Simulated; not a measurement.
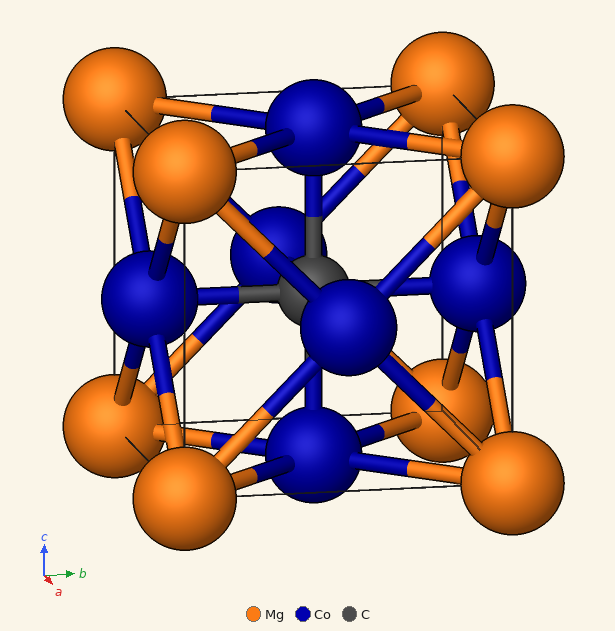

A ball-and-stick rendering, viewed slightly off an axis. The parallelepiped is the conventional unit cell.

Sticks mark C–Co up to 2.37 Å, Co–Mg up to 3.06 Å (cut-off distances).

The composition is MgCo3C.

**What structure family is shown?**

Cubic antiperovskite.

**What is C bonded to?**

Six Co in an octahedral arrangement.

**How is the structure connected?**

The bonds build a three-dimensional framework.

The starting point was a structure listed in the Materials Project. Earlier steps of the study may have refined or changed the cell and positions. The program was used for an electronic-structure calculation on it.

Time and hardware: the PBE single point behind this (5 atoms in its input) took 5.5 s of wall time on one thread of Arm Neoverse V1, with a peak memory of 0.32 GiB. The host was shared with other jobs. The program was a development build.
